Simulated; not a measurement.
**From W to Ta**

System: W (P6₃/mmc, 2 atoms in the cell).
Method of the first run: DFT PBE, scalar-relativistic, plane waves, PAW, no spin polarisation.
System of the second run: Ta (2 atoms in the cell).

On the first run: The structure was made by swapping elements on the sites of another compound; it need not be a known phase. On the second run: The structure derives from a Materials Project entry. It belongs to a series of runs on one base structure; here: a random strain and shift of atoms, as far as a chosen symmetry allows. Text and figures count atoms from 1; the logs count them from 0 in places.

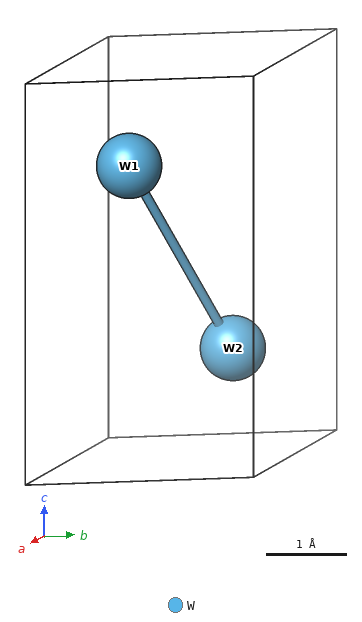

The structure (ball-and-stick view of the cell of the calculation, seen slightly off an axis; atoms are numbered from 1 in the order of the input). Near neighbours in the crystal (not all of them lie inside the picture): W has 12 W at 2.90 to 3.08 Å.

**Input, the first run**
```yaml
crystal:
  lattice:
    - [2.9033154384, 0.0, 0.0]
    - [-1.4516577192, 2.5143449249, 0.0]
    - [0.0, 0.0, 5.1715168564]
  atoms:
    - { symbol: W, position: [0.66666667, 0.33333333, 0.75] }
    - { symbol: W, position: [0.33333333, 0.66666667, 0.25] }
basis:
  ecutwfc: 420
kpoints:
  mp_grid: { grid: [18, 18, 8] }
hamiltonian:
  xc: pbe
scf:
  occupations: { method: gaussian, width: 0.1 }
output:
  forces: true
  stress: true
  eigenvalues: true
  populations: true
```

Hardware: 1 thread of an x86-64 CPU, shared host.

**Output, shortened to warnings, some set-up lines, iterations and results (the first run)**
```
Basis set: ecut = 420 eV, 725 PW (Γ), exchange–correlation on 40×40×72 points (8 copies of the dense FFT grid, shifted against one another)
Symmetry: 24 space group operations
k-points: 185 of 2592
Initial density: superposition of atomic densities (neutral atoms: chi_scale 0, normalization atom), corrected by the library's trained network
[...]
SCF iter   1: F=—  HF=-20768.179411 eV  |F-HF|=—  |Δ(HF+E_count)|=         —  Δρ=5.15e-3  dr2=5.74e-3  ethr=1.77e-3  ⟨swp⟩=5.0  Hψ=13904  notcnv=0
SCF iter   2: F=—  HF=-20768.180004 eV  |F-HF|=—  |Δ(HF+E_count)|=   5.93e-4  Δρ=3.25e-3  dr2=2.64e-3  ethr=2.05e-5  ⟨swp⟩=1.9  Hψ=5437  notcnv=0
SCF iter   3: F=—  HF=-20768.179798 eV  |F-HF|=—  |Δ(HF+E_count)|=   2.06e-4  Δρ=4.23e-4  dr2=2.56e-5  ethr=9.41e-6  ⟨swp⟩=2.0  Hψ=4060  notcnv=0
SCF iter   4: F=—  HF=-20768.179782 eV  |F-HF|=—  |Δ(HF+E_count)|=   1.64e-5  Δρ=1.01e-4  dr2=3.28e-6  ethr=9.16e-8  ⟨swp⟩=2.4  Hψ=5642  notcnv=0
SCF iter   5: F=—  HF=-20768.179782 eV  |F-HF|=—  |Δ(HF+E_count)|=   1.32e-7  Δρ=2.66e-5  dr2=2.03e-7  ethr=1.17e-8  ⟨swp⟩=1.0  Hψ=3327  notcnv=0
SCF iter   6: F=-20768.179782 eV  HF=-20768.179782 eV  |F-HF|=1.64e-9  |Δ(HF+E_count)|=   1.75e-8  Δρ=4.56e-6  dr2=5.28e-9  ethr=3.57e-10  ⟨swp⟩=4.5  Hψ=10782  notcnv=0
SCF 1 converged in 6 iterations: F = -20768.179782 eV  dr2 = 5.28e-9
SCF converged after 6 iterations
Free energy (F): -20768.179782 eV
Harris-Foulkes:  -20768.179782 eV  (|F-HF|=1.64e-9)
Internal energy: -20768.168686 eV  (E = F + TS)
E sigma→0 (E₀):  -20768.174234 eV
Entropy (-TS):   -0.011096 eV (-5.548 meV/atom)
Fermi energy:    18.134032 eV
--- Per-component energies (eV) ---
  E_band       = -273.893308
  E_kinetic    = 886.481455
  E_local      = -1447.834992  (includes V_loc(G=0)·N_el)
  E_nonlocal   = 0.621649
  E_hartree    = 503.093061
  E_xc         = -528.582508
  E_vxc        = -470.566933  (∫ρ·V_xc dr)
  E_paw        = -17123.956087  (= ΣΔE_a)
  E_vpaw       = -248.778375  (= ΣTr[D̂ρ^β])
  E_aug_tail   = -0.000123  (compensation charges beyond the density's cutoff)
  E_ewald      = -3057.991142
  E_smearing   = -0.011096  (= −TS)
  E_closure    = -0.000000  (closes the sum)
  Σ components = -20768.179782   (vs F -20768.179782, Δ=0.00e0)
--- Forces (eV/Å), atoms counted from 1 ---
  atom   1  W     -0.00000000     0.00000000     0.00000000
  atom   2  W     -0.00000000     0.00000000    -0.00000000
  max |Σ_I F_I| component: 8.33e-17 eV/Å
--- Stress (GPa, compression-positive) ---
      -30.402680      -0.000000       0.000000
        0.000000     -30.402680       0.000000
        0.000000       0.000000     -24.197546
  P = ⅓ Tr σ = -28.3343 GPa (-283.343 kbar)
--- Löwdin populations: 2 sites ---
  site symbol       q [e]
     0      W     13.8450
     1      W     13.8450
  spilling = 0.011074 (of n_electrons = 28.000000)
```

The input of the second run differs as follows (lines with − go, lines with + come):
```diff
-    - [2.9033154384, 0.0, 0.0]
-    - [-1.4516577192, 2.5143449249, 0.0]
-    - [0.0, 0.0, 5.1715168564]
+    - [2.8357807865, 0.0580074415, 0.0082950641]
+    - [-1.3676544754, 2.3688319948, -3.0688e-06]
+    - [0.0147755436, 0.0085243521, 5.09632265]
-    - { symbol: W, position: [0.66666667, 0.33333333, 0.75] }
-    - { symbol: W, position: [0.33333333, 0.66666667, 0.25] }
+    - { symbol: Ta, position: [0.6595190795, 0.3297595348, 0.761081685] }
+    - { symbol: Ta, position: [0.3404809205, 0.6702404652, 0.238918315] }
-  mp_grid: { grid: [18, 18, 8] }
+  mp_grid: { grid: [16, 16, 8] }
```

How does the second run compare with the first run?

The total energies belong to different systems, so their difference says nothing on which is more stable or more accurate. The pressure goes from −28.33 to 18.79 GPa. The largest force goes from 0.000 to 1.583 eV/Å. The volume per atom goes from 18.88 to 17.32 Å³. The SCF takes 7 iterations against 6. The irreducible k-points go from 185 to 1028. The plane waves at Γ go from 725 to 681.

**Output, shortened to warnings, some set-up lines, iterations and results (the second run)**
```
Warning: 2 symmetry operations that the atoms keep within the bar at which the run's group was sought (crystal.symmetry.tolerance 1.0e-5, or twice it) were not taken beside the 2 unitary ones that the detection took (of a slab, those that keep its plane). If the more symmetric cell is meant, write the vectors of crystal.lattice to more decimals, or, with the positions in fractional coordinates, …
Basis set: ecut = 420 eV, 681 PW (Γ), exchange–correlation on 40×40×72 points (8 copies of the dense FFT grid, shifted against one another)
Symmetry: 2 space group operations
k-points: 1028 of 2048
Initial density: superposition of atomic densities (neutral atoms: chi_scale 0, normalization atom), corrected by the library's trained network
[...]
SCF iter   1: F=—  HF=-19863.685652 eV  |F-HF|=—  |Δ(HF+E_count)|=         —  Δρ=7.06e-3  dr2=1.47e-2  ethr=1.77e-3  ⟨swp⟩=5.2  Hψ=78996  notcnv=0
SCF iter   2: F=—  HF=-19863.682605 eV  |F-HF|=—  |Δ(HF+E_count)|=   3.05e-3  Δρ=4.36e-3  dr2=6.24e-3  ethr=5.67e-5  ⟨swp⟩=1.1  Hψ=26011  notcnv=0
SCF iter   3: F=—  HF=-19863.680788 eV  |F-HF|=—  |Δ(HF+E_count)|=   1.82e-3  Δρ=5.01e-4  dr2=1.27e-4  ethr=2.40e-5  ⟨swp⟩=2.0  Hψ=22578  notcnv=0
SCF iter   4: F=—  HF=-19863.680814 eV  |F-HF|=—  |Δ(HF+E_count)|=   2.60e-5  Δρ=3.81e-4  dr2=2.57e-4  ethr=4.90e-7  ⟨swp⟩=2.0  Hψ=29025  notcnv=0
SCF iter   5: F=—  HF=-19863.680761 eV  |F-HF|=—  |Δ(HF+E_count)|=   5.26e-5  Δρ=8.21e-5  dr2=5.50e-6  ethr=4.90e-7  ⟨swp⟩=2.0  Hψ=25335  notcnv=0
SCF iter   6: F=—  HF=-19863.680749 eV  |F-HF|=—  |Δ(HF+E_count)|=   1.20e-5  Δρ=1.49e-5  dr2=2.55e-8  ethr=3.85e-10  ⟨swp⟩=4.2  Hψ=79130  notcnv=0
SCF iter   7: F=-19863.680749 eV  HF=-19863.680749 eV  |F-HF|=8.37e-11  |Δ(HF+E_count)|=   9.93e-9  Δρ=1.92e-6  dr2=3.93e-10  ethr=9.80e-11  ⟨swp⟩=2.0  Hψ=57550  notcnv=0
SCF 1 converged in 7 iterations: F = -19863.680749 eV  dr2 = 3.93e-10
SCF converged after 7 iterations
Free energy (F): -19863.680749 eV
Harris-Foulkes:  -19863.680749 eV  (|F-HF|=8.37e-11)
Internal energy: -19863.668004 eV  (E = F + TS)
E sigma→0 (E₀):  -19863.674377 eV
Entropy (-TS):   -0.012745 eV (-6.373 meV/atom)
Fermi energy:    19.908769 eV
--- Per-component energies (eV) ---
  E_band       = -182.772748
  E_kinetic    = 737.205012
  E_local      = -1073.810784  (includes V_loc(G=0)·N_el)
  E_nonlocal   = 31.511587
  E_hartree    = 379.720646
  E_xc         = -438.478520
  E_vxc        = -410.182706  (∫ρ·V_xc dr)
  E_paw        = -16794.148957  (= ΣΔE_a)
  E_vpaw       = -226.937464  (= ΣTr[D̂ρ^β])
  E_aug_tail   = 0.000307  (compensation charges beyond the density's cutoff)
  E_ewald      = -2705.667294
  E_smearing   = -0.012745  (= −TS)
  E_closure    = -0.000000  (closes the sum)
  Σ components = -19863.680749   (vs F -19863.680749, Δ=0.00e0)
--- Forces (eV/Å), atoms counted from 1 ---
  atom   1  Ta     0.18566973     0.10723153    -1.56845112
  atom   2  Ta    -0.18566973    -0.10723153     1.56845112
  max |Σ_I F_I| component: 0.00e0 eV/Å
--- Stress (GPa, compression-positive) ---
       20.295382      -1.560762       0.730310
       -1.560762      22.097733       0.421521
        0.730310       0.421521      13.978169
  P = ⅓ Tr σ = 18.7904 GPa (187.904 kbar)
--- Löwdin populations: 2 sites ---
  site symbol       q [e]
     0     Ta     12.9190
     1     Ta     12.9190
  spilling = 0.006228 (of n_electrons = 26.000000)
```

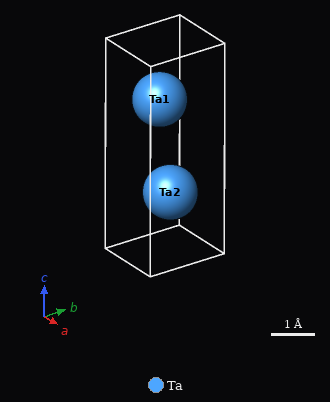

The input structure of the second run (ball-and-stick view of the cell of the calculation, seen slightly off an axis; atoms are numbered from 1 in the order of the input).

**The two runs side by side**

```csv
quantity,the first run,the second run
outcome,converged,converged
free energy per atom (eV),−10384.0899,−9931.8404
"energy per atom, smearing taken to zero (eV)",−10384.0871,−9931.8372
gap on the mesh (eV),0.00,0.00
pressure (GPa),−28.33,18.79
volume per atom (Å³),18.88,17.32
largest force (eV/Å),0.000,1.583
SCF iterations,6,7
irreducible k-points,185,1028
plane waves at Γ,725,681
wall time (shared host),2.6 s,15 s
```

For the first run: Spin–orbit coupling is left out, which matters for W. The cell is under a tension of 28 GPa at this level, so it is not at its volume of zero pressure. For the second run: Warnings: near-symmetries of the structure were not used. Spin–orbit coupling is left out, which matters for Ta. The cell is under a pressure of 18.8 GPa at this level, so it is not at its volume of zero pressure.
